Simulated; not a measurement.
Cell and atoms:

```xyz
18
Lattice="7.9997 0.0000 0.0000 0.0000 7.9997 0.0000 0.0000 0.0000 7.9997" Properties=species:S:1:pos:R:3 pbc="T T T"
Ba    0.0000    0.0000    0.0000
Ba    4.9466    7.4591    6.1847
Ba    3.0639    0.1075    2.4126
Cu    1.0823    4.5055    7.5899
Cu    6.0672    6.0821    1.8529
Cu    6.2920    4.7075    7.8981
Gd    7.4222    4.2275    3.5664
Gd    3.5412    3.6830    5.8338
Gd    3.7822    3.9593    1.5574
Se    0.1575    6.8469    2.8077
Se    1.9938    3.0419    3.6442
Se    5.7276    2.1873    4.8444
Se    7.6019    5.4983    6.0824
Se    4.5277    5.6157    3.7748
Se    2.0088    2.3800    7.9135
Se    2.9423    6.0301    7.8676
Se    5.7738    2.0703    2.1844
Se    5.6572    2.3444    7.5411
```

Summarise the structure in words.

It has the composition BaGdCuSe$_{3}$. The space group is P1: only translations remain. The atoms show no order inside the cell. The cell has 18 atoms, namely 3 Ba, 3 Gd, 3 Cu, 9 Se.

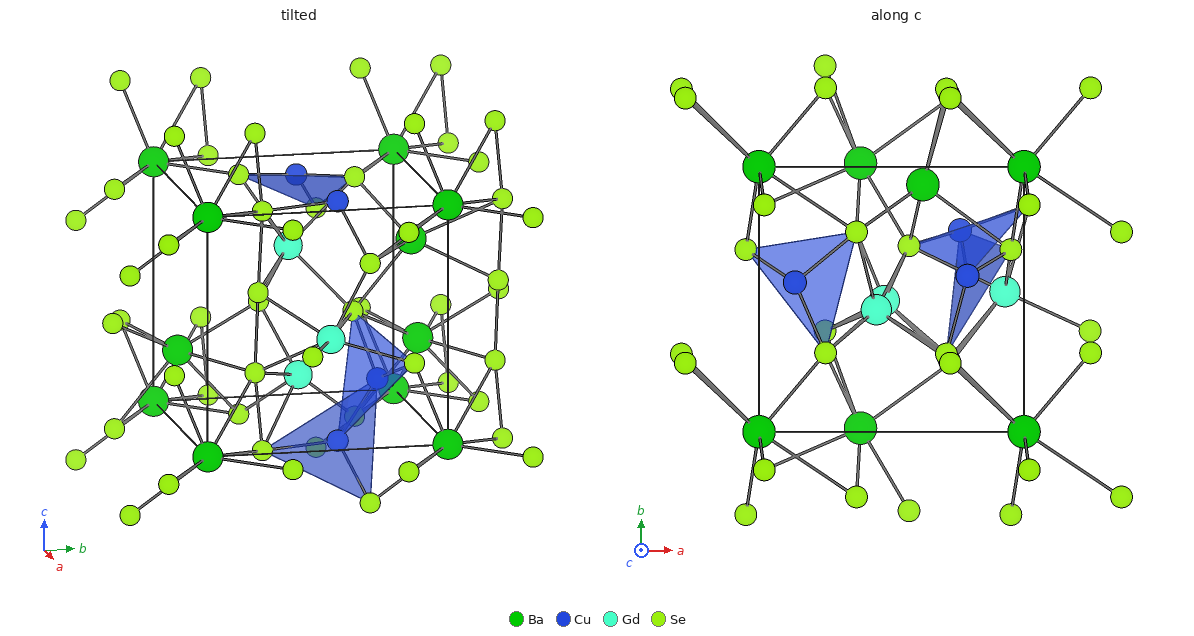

View slightly off an axis and along the c axis, drawn as a polyhedral model. Thin lines show the simulation cell, with boundary atoms drawn in all their periodic places. Some neighbours outside the box are added.

It goes back to a structure based on an entry of the Crystallography Open Database. It was relaxed with the program, DFT PBEsol, scalar-relativistic, plane waves, PAW under a constraint or pressure on the cell, so some stress remains.

Run time: the PBEsol cell relaxation behind this (18 atoms in its input) took 2.2 min (wall time) on 8 threads of Arm Neoverse V1, with a peak memory of 1.1 GiB. The command was `dft run input.yaml --threads 8 --pin off --max-ram 14336MiB --backend cpu --events-out ev --progress --plain --runs-dir out`. The host was shared, so the time is rough. The program was a development build.
